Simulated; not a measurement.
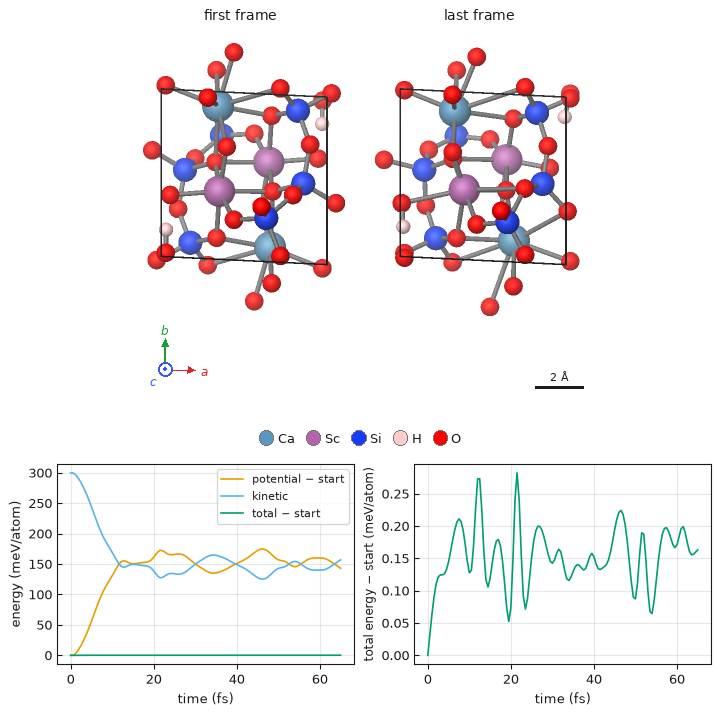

First-principles dynamics of a 30-atom cell of CaScSi$_{3}$HO$_{9}$ (set up in P-1), 65 fs long. A ball-and-stick model of the simulation cell, seen along the c axis. Bonds to atoms that aren't drawn are left out.

The calculation used DFT LDA, scalar-relativistic, plane waves, PAW. Set-up: plane-wave cutoff 420 eV; k-point mesh 2 × 2 × 2; Fermi-Dirac smearing 0.05 eV; low-accuracy preset; constant energy (NVE); velocities drawn for 2400 K; time step 0.5 fs.

> Check the integration.

The total energy stays between 0 and 0.28 meV per atom of its start. A straight-line fit has a slope that amounts to +0.02 meV per atom over 65 fs (under 0.1 % of the mean kinetic energy), its mean offset in the second half is under 0.1 %, and the ripple about the line is 0.1 % of the kinetic energy's fluctuation. With a drift under 2 % and a ripple under 7 %, the integration is accurate. The mean temperature in the second half is 1170 K (standard deviation 85 K). The potential energy in the second half lies on average 154 meV per atom above the first frame.

Limits of the set-up: the program's low-accuracy preset was used.

The LDA dynamics run behind this (30 atoms in its input) took 15 min on 2 threads of Arm Neoverse V2, with a peak memory of 1.1 GiB. Launch command: `dft run input.yaml --threads 2 --pin off --max-ram 5120MiB --backend cpu --events-out ev --progress --plain --runs-dir out`. The host was shared with other jobs. The program was a development build.
